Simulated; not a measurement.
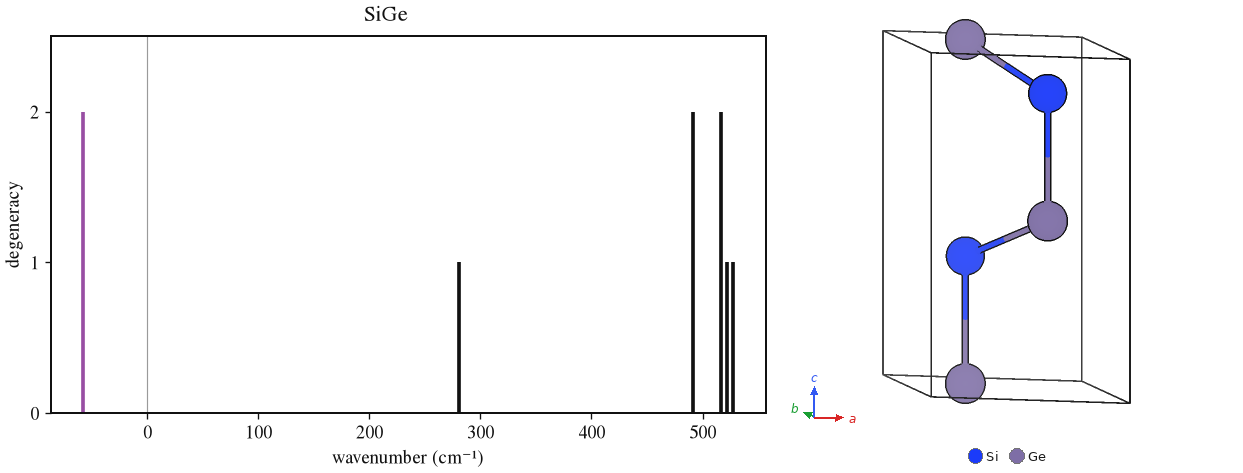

Computed with an electronic-structure code: harmonic phonon frequencies at the zone centre with atoms at rest in the given cell, without the long-range term of polar modes, the three translations left out, imaginary frequencies are negative; plane waves with PAW datasets, Γ-centred k mesh. Level: LDA, no spin polarisation.

wave cutoff 420 eV; k mesh 12×12×8; occupations Gaussian; smearing width 0.01 eV; pressure 35 GPa; phonon method linear response.

The given structure:
```xyz
4
Lattice="3.5566 0.0000 0.0000 -1.7783 3.0801 0.0000 0.0000 0.0000 5.9336" Properties=species:S:1:pos:R:3 pbc="T T T"
Si    1.7783    1.0267    5.1792
Si    0.0000    2.0534    2.2124
Ge    1.7783    1.0267    2.9795
Ge    0.0000    2.0534    0.0127
```

Figure. Zone-centre optical phonon frequencies (the three acoustic modes are left out) for SiGe, space group P6_3mc (No. 186). Imaginary frequencies are drawn as negative. The conventional cell is drawn beside the plot.

Two modes are imaginary, the softest at 57.8i cm⁻¹, so the structure is dynamically unstable. The highest mode lies at 527.7 cm⁻¹. The optical modes lie at 57.8i (×2), 280.3, 491.1 (×2), 516.3 (×2), 521.7, 527.7 cm⁻¹.

Caveats: metal sensitive to the k mesh; narrow smearing for a metal.

Input of the run:
```
crystal:
  lattice:
    - [3.5566042683, 0.0, 0.0]
    - [-1.7783021341, 3.0801096475, 0.0]
    - [0.0, 0.0, 5.9336267528]
  atoms:
    - { symbol: Si, position: [0.6666666667, 0.3333333333, 0.8728567523] }
    - { symbol: Si, position: [0.3333333333, 0.6666666667, 0.3728567523] }
    - { symbol: Ge, position: [0.6666666667, 0.3333333333, 0.5021422477] }
    - { symbol: Ge, position: [0.3333333333, 0.6666666667, 0.0021422477] }
basis:
  ecutwfc: 420
kpoints:
  mp_grid: { grid: [12, 12, 8] }
hamiltonian:
  xc: lda
scf:
  occupations: { method: gaussian, width: 0.01 }
output:
  eigenvalues: true
phonons:
  method: dfpt
  eigenvectors: true
```

Command:
```bash
dft run input.yaml --threads 1 --pin off --max-ram 3072MiB --backend cpu --events-out ev --progress --plain --runs-dir out
```

The LDA phonon run behind this needed 1.9 min of wall time on one thread of Intel Xeon 6975P-C (Granite Rapids), with a peak memory of 1.7 GiB. The host was shared, so the time is rough. The program was a development build.
